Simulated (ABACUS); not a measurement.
Electronic-structure run, with input and output: HoSb (part 2 of 2)

The same run, continued: HoSb (Fm-3m, 2 atoms in the cell); Kohn-Sham DFT of a periodic cell, PBE, PseudoDojo NC SR 0.4.1 PBE standard, lanthanides 3+ (f in core), no spin polarisation (ABACUS 3.10.1); cutoff 1360.57 eV, 7×7×7 k-mesh, fermi-dirac of 0.05 eV. The structure derives from an entry of the Crystallography Open Database. The settings are looser than a standard set-up, so the numbers are not reference values.

Geometry of the input (Å; fractional positions):
```
0.0000  3.0650  3.0650
3.0650  0.0000  3.0650
3.0650  3.0650  0.0000
Ho 0.0000  0.0000  0.0000
Sb 0.5000  0.5000  0.5000
```

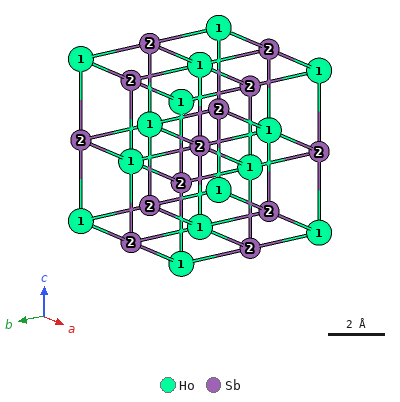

*The input geometry (ball-and-stick view of the cell 4 times as large as that of the calculation, set on its symmetry axes, seen at an oblique angle; atoms are numbered from 1 in the order of the input).*

The program's output, continued
```
(for optimal symmetric configuration:)
                             BRAVAIS TYPE = 3
                     BRAVAIS LATTICE NAME = 03. Cubic F (face-centered)
                                    ibrav = 3
                                    IBRAV = 3
                                  BRAVAIS = FACE CENTERED CUBIC
                       LATTICE CONSTANT A = 6.13
Original cell was already a primitive cell.
                        ROTATION MATRICES = 48
              PURE POINT GROUP OPERATIONS = 48
                   SPACE GROUP OPERATIONS = 48
                              POINT GROUP = O_h
               POINT GROUP IN SPACE GROUP = O_h

 SETUP K-POINTS
                                    nspin = 1
                   Input type of k points = Monkhorst-Pack(Gamma)
                                   nkstot = 343
                       right hand lattice = 1
(for reciprocal lattice: )
                             BRAVAIS TYPE = 2
                     BRAVAIS LATTICE NAME = 02. Cubic I (body-centered)
                                    ibrav = 2
                       right hand lattice = 1
(for k-lattice: )
                             BRAVAIS TYPE = 2
                     BRAVAIS LATTICE NAME = 02. Cubic I (body-centered)
                                    ibrav = 2
                       right hand lattice = 1
                        ROTATION MATRICES = 48
                               nkstot_ibz = 20
K-POINTS REDUCTION ACCORDING TO SYMMETRY
     IBZ    DIRECT_X    DIRECT_Y    DIRECT_Z  WEIGHT  ibz2bz
       1  0.00000000  0.00000000  0.00000000  0.0029       0
       2  0.14285714  0.14285714  0.14285714  0.0233       1
       3  0.28571429  0.28571429  0.28571429  0.0233       2
       4  0.42857143  0.42857143  0.42857143  0.0233       3
       5  0.14285714  0.14285714  0.00000000  0.0175       8
       6  0.28571429  0.14285714  0.28571429  0.0700       9
       7  0.42857143  0.28571429  0.42857143  0.0700      10
       8 -0.42857143  0.42857143  0.42857143  0.0700      11
       9  0.42857143  0.28571429  0.28571429  0.0700      12
      10  0.28571429  0.14285714  0.14285714  0.0350      13
      11  0.28571429  0.28571429  0.00000000  0.0175      16
      12  0.42857143  0.42857143  0.14285714  0.0700      17
      13 -0.28571429  0.42857143  0.42857143  0.0700      18
      14 -0.42857143  0.28571429  0.28571429  0.0350      19
      15  0.42857143  0.42857143  0.00000000  0.0175      24
      16 -0.14285714  0.42857143  0.42857143  0.0350      25
      17  0.42857143  0.28571429  0.14285714  0.0700      66
      18 -0.42857143  0.42857143  0.28571429  0.1399      67
      19 -0.42857143  0.42857143  0.14285714  0.0700      74
      20 -0.28571429  0.42857143  0.28571429  0.0700      75

                               nkstot now = 20
[... K-POINTS DIRECT COORDINATES: 20 rows ...]

           k-point number in this process = 20
       minimum distributed K point number = 20
[... stars of the k points ...]

[... K-POINTS CARTESIAN COORDINATES: 20 rows ...]

[... K-POINTS DIRECT COORDINATES: 20 rows ...]

 SETUP PLANE WAVES FOR WAVE FUNCTIONS
     energy cutoff for wavefunc (unit:Ry) = 100
              fft grid for wave functions = [ 54, 54, 54 ]
                    number of plane waves = 8099
                         number of sticks = 535

 PARALLEL PW FOR WAVE FUNCTIONS
     PROC   COLUMNS(POT)             PW
        1            134           2025
        2            134           2025
        3            134           2025
        4            133           2024
 --------------- sum -------------------
        4            535           8099

 SET NONLOCAL PSEUDOPOTENTIAL PROJECTORS
 SET NONLOCAL PSEUDOPOTENTIAL PROJECTORS
 max number of nonlocal projetors among all species is 7

 -------------------------------------------
 SELF-CONSISTENT
 -------------------------------------------

 SETUP SEARCHING RADIUS FOR PROGRAM TO SEARCH ADJACENT ATOMS
                  longest orb rcut (Bohr) = 8
   longest nonlocal projector rcut (Bohr) = 2.54
                     search radius (Bohr) = 21.1
              searching radius is (Bohr)) = 21.1
         searching radius unit is (Bohr)) = 1.89
                         PeriodicBoundary = 1
                        Radius(unit:lat0) = 11.2
                                   glayer = [ 5, 5, 5 ]
                             glayer_minus = [ 4, 4, 4 ]

Find the coordinate range of the input atom(unit:lat0).
                                  min_tau = [ -24.5, -24.5, -24.5 ]
                                  max_tau = [ 27.6, 27.6, 27.6 ]
                                BoxNumber = [ 9, 9, 9 ]

 SETUP EXTENDED REAL SPACE GRID FOR GRID INTEGRATION
                          real space grid = [ 54, 54, 54 ]
                 big cell numbers in grid = [ 27, 27, 27 ]
             meshcell numbers in big cell = [ 2, 2, 2 ]
                        extended fft grid = [ 33, 33, 33 ]
                dimension of extened grid = [ 94, 94, 94 ]
                            UnitCellTotal = 125
              Atom number in sub-FFT-grid = 2
    Local orbitals number in sub-FFT-grid = 19
                                ParaV.nnr = 6250
                                 init_chg = atomic

 LCAO ALGORITHM --------------- ION=   1  ELEC=   1--------------------------------

 Density error is 0.0508482009812
----------------------------------------------------------
     Energy           Rydberg                 eV
----------------------------------------------------------
 E_KohnSham     -270.3061796363      -3677.7042476659
 E_Harris       -269.1343894662      -3661.7612244916
 E_Fermi        0.7967076879         10.8397641952
----------------------------------------------------------

 LCAO ALGORITHM --------------- ION=   1  ELEC=   2--------------------------------

 Density error is 0.0093709001604
----------------------------------------------------------
     Energy           Rydberg                 eV
----------------------------------------------------------
 E_KohnSham     -270.3189556246      -3677.8780739032
 E_Harris       -270.2974902737      -3677.5860228219
 E_Fermi        0.8048594673         10.9506748443
----------------------------------------------------------

 LCAO ALGORITHM --------------- ION=   1  ELEC=   3--------------------------------

 Density error is 0.00408092491342
----------------------------------------------------------
     Energy           Rydberg                 eV
----------------------------------------------------------
 E_KohnSham     -270.3192640061      -3677.8822696499
 E_Harris       -270.2272502829      -3676.6303587195
 E_Fermi        0.8066612209         10.9751889594
----------------------------------------------------------

 LCAO ALGORITHM --------------- ION=   1  ELEC=   4--------------------------------

 Density error is 0.000274137812954
----------------------------------------------------------
     Energy           Rydberg                 eV
----------------------------------------------------------
 E_KohnSham     -270.3192780977      -3677.8824613757
 E_Harris       -270.3118838089      -3677.7818569149
 E_Fermi        0.8082918303         10.9973745391
----------------------------------------------------------

 LCAO ALGORITHM --------------- ION=   1  ELEC=   5--------------------------------

 Density error is 8.84266958717e-05
----------------------------------------------------------
     Energy           Rydberg                 eV
----------------------------------------------------------
 E_KohnSham     -270.3192783189      -3677.8824643852
 E_Harris       -270.3166041376      -3677.8460802811
 E_Fermi        0.8084186344         10.9990997966
----------------------------------------------------------

 LCAO ALGORITHM --------------- ION=   1  ELEC=   6--------------------------------

 Density error is 9.86439244076e-06
----------------------------------------------------------
     Energy           Rydberg                 eV
----------------------------------------------------------
 E_KohnSham     -270.3192783877      -3677.8824653209
 E_Harris       -270.3193613399      -3677.8835939429
 E_Fermi        0.8084365270         10.9993432379
----------------------------------------------------------

 LCAO ALGORITHM --------------- ION=   1  ELEC=   7--------------------------------

 Density error is 1.03502603393e-07
----------------------------------------------------------
     Energy           Rydberg                 eV
----------------------------------------------------------
 E_KohnSham     -270.3192783883      -3677.8824653289
 E_Harris       -270.3192802081      -3677.8824900881
 E_Fermi        0.8084369080         10.9993484216
----------------------------------------------------------

 LCAO ALGORITHM --------------- ION=   1  ELEC=   8--------------------------------

 Density error is 2.86991197565e-08
----------------------------------------------------------
     Energy           Rydberg                 eV
----------------------------------------------------------
 E_KohnSham     -270.3192783883      -3677.8824653287
 E_KS(sigma->0) -270.3191715054      -3677.8810111129
 E_Harris       -270.3192778295      -3677.8824577257
 E_band         -19.3447095914       -263.1982765977
 E_one_elec     -92.6168136863       -1260.1163967381
 E_Hartree      58.1535889339        791.2201686511
 E_xc           -67.8680483899       -923.3921702424
 E_Ewald        -167.9877914803      -2285.5911585676
 E_entropy(-TS) -0.0002137657        -0.0029084316
 E_descf        0.0000000000         0.0000000000
 E_exx          0.0000000000         0.0000000000
 E_Fermi        0.8084368616         10.9993477909
----------------------------------------------------------

 charge density convergence is achieved
 final etot is -3677.8824653 eV
 EFERMI = 10.999347791 eV

 STATE ENERGY(eV) AND OCCUPATIONS    NSPIN == 1
 1/20 kpoint (Cartesian) = 0.0000 0.0000 0.0000 (1628 pws)
       1       -38.6024     0.00583090
       2       -16.3623     0.00583090
       3       -16.3623     0.00583090
       4       -16.3204     0.00583090
       5       -16.3204     0.00583090
       6       -16.3204     0.00583090
       7       -13.3967     0.00583090
       8       -13.3967     0.00583090
       9       -13.3967     0.00583090
      10       0.977744     0.00583090
      11        12.0022    1.13509e-11
      12        12.0022    1.13509e-11
      13        12.0022    1.13509e-11
      14        12.1370    7.66469e-13
      15        12.1370    7.66469e-13
      16        12.1370    7.66469e-13
      17        12.8955    1.97790e-19
      18        12.8955    1.97790e-19
      19        15.8157    8.53292e-45

 2/20 kpoint (Cartesian) = 0.023305 0.023305 0.023305 (1629 pws)
       1       -38.6019      0.0466472
       2       -16.3653      0.0466472
       3       -16.3653      0.0466472
       4       -16.3202      0.0466472
       5       -16.3196      0.0466472
       6       -16.3196      0.0466472
       7       -13.4153      0.0466472
       8       -13.3922      0.0466472
       9       -13.3922      0.0466472
      10        1.21237      0.0466472
      11        10.1255      0.0466472
      12        10.7301      0.0464345
      13        10.7301      0.0464345
      14        12.5087    3.62313e-15
      15        12.5087    3.62313e-15
      16        12.9064    1.27190e-18
      17        14.5584    5.69138e-33
      18        14.5584    5.69138e-33
      19        17.2878    1.11707e-56

 3/20 kpoint (Cartesian) = 0.046609 0.046609 0.046609 (1633 pws)
       1       -38.6007      0.0466472
       2       -16.3718      0.0466472
       3       -16.3718      0.0466472
       4       -16.3198      0.0466472
       5       -16.3175      0.0466472
       6       -16.3175      0.0466472
       7       -13.4565      0.0466472
       8       -13.3819      0.0466472
       9       -13.3819      0.0466472
      10        1.86280      0.0466472
      11        8.08058      0.0466472
      12        9.67651      0.0466472
      13        9.67651      0.0466472
      14        13.2270    2.08614e-21
      15        13.2270    2.08614e-21
      16        13.4686    1.66488e-23
      17        16.8990    2.66356e-53
      18        16.8990    2.66356e-53
      19        19.7937    1.91393e-78

 4/20 kpoint (Cartesian) = 0.069914 0.069914 0.069914 (1621 pws)
       1       -38.5998      0.0466472
       2       -16.3767      0.0466472
       3       -16.3767      0.0466472
       4       -16.3194      0.0466472
       5       -16.3156      0.0466472
       6       -16.3156      0.0466472
       7       -13.4888      0.0466472
       8       -13.3736      0.0466472
       9       -13.3736      0.0466472
      10        2.65227      0.0466472
      11        6.63118      0.0466472
      12        9.14027      0.0466472
      13        9.14027      0.0466472
      14        13.9421    1.28259e-27
      15        13.9421    1.28259e-27
      16        14.1244    3.34835e-29
      17        18.7272    3.51100e-69
      18        18.7272    3.51100e-69
      19        22.0442        0.00000

 5/20 kpoint (Cartesian) = 0.0000 0.0000 0.046609 (1630 pws)
       1       -38.6017      0.0349854
       2       -16.3689      0.0349854
       3       -16.3617      0.0349854
       4       -16.3208      0.0349854
       5       -16.3190      0.0349854
       6       -16.3190      0.0349854
       7       -13.4028      0.0349854
       8       -13.4028      0.0349854
       9       -13.4005      0.0349854
      10        1.27646      0.0349854
      11        9.58916      0.0349854
      12        10.9570      0.0244816
      13        10.9570      0.0244816
      14        11.7850    5.24628e-09
      15        13.0475    5.66925e-20
      16        13.6420    3.89231e-25
      17        13.6420    3.89231e-25
      18        14.5036    1.27793e-32
      19        18.2391    4.57022e-65

 6/20 kpoint (Cartesian) = 0.023305 0.069914 0.023305 (1633 pws)
       1       -38.6008       0.139942
       2       -16.3731       0.139942
       3       -16.3644       0.139942
       4       -16.3207       0.139942
       5       -16.3174       0.139942
       6       -16.3170       0.139942
       7       -13.4386       0.139942
       8       -13.4022       0.139942
       9       -13.3894       0.139942
      10        1.74206       0.139942
      11        8.35331       0.139942
      12        9.90705       0.139942
      13        10.1980       0.139942
      14        12.1400    1.73061e-11
      15        13.4766    4.25622e-23
      16        13.9374    4.23175e-27
      17        15.0729    5.80345e-37
      18        16.2184    6.51952e-47
      19        19.9726    1.60403e-79

[... levels at 14 further k points ...]

 correction force for each atom along direction 1 is -9.65924e-15
 correction force for each atom along direction 2 is 8.09951e-14
 correction force for each atom along direction 3 is -5.38730e-14
------------------------------------------------------------------------------------------
 TOTAL-FORCE (eV/Angstrom)
------------------------------------------------------------------------------------------
                       Ho1         0.0000000000         0.0000000000         0.0000000000
                       Sb1         0.0000000000         0.0000000000         0.0000000000
------------------------------------------------------------------------------------------

----------------------------------------------------------------
 TOTAL-STRESS (KBAR)
----------------------------------------------------------------
        -8.6337770602        -0.0000000000         0.0000000000
        -0.0000000000        -8.6337770602        -0.0000000000
         0.0000000000        -0.0000000000        -8.6337770602
----------------------------------------------------------------
 TOTAL-PRESSURE: -8.633777 KBAR

 --------------------------------------------
 !FINAL_ETOT_IS -3677.8824653286874309 eV
 --------------------------------------------
```

Results in brief

```csv
quantity,value
outcome,converged
space group (tolerance 0.01 Å),Fm-3m (225)
electrons treated,26
free energy,−3677.8825 eV
Fermi energy of the self-consistent step,10.999 eV
gap on the k-point mesh,none (metallic)
pressure,−0.86 GPa
largest force (length of the vector),under 0.001 eV/Å
hardware,"4 threads of AMD EPYC (Zen 5), 16 GiB of memory available, shared host"
wall time,2.4 s (CPU time 8.4 s)
peak memory,0.4 GiB
```

The settings depart from the standard set-up of this series, which can bear on the numbers. Points of doubt noted for this run: f electrons in core; home made orbitals.
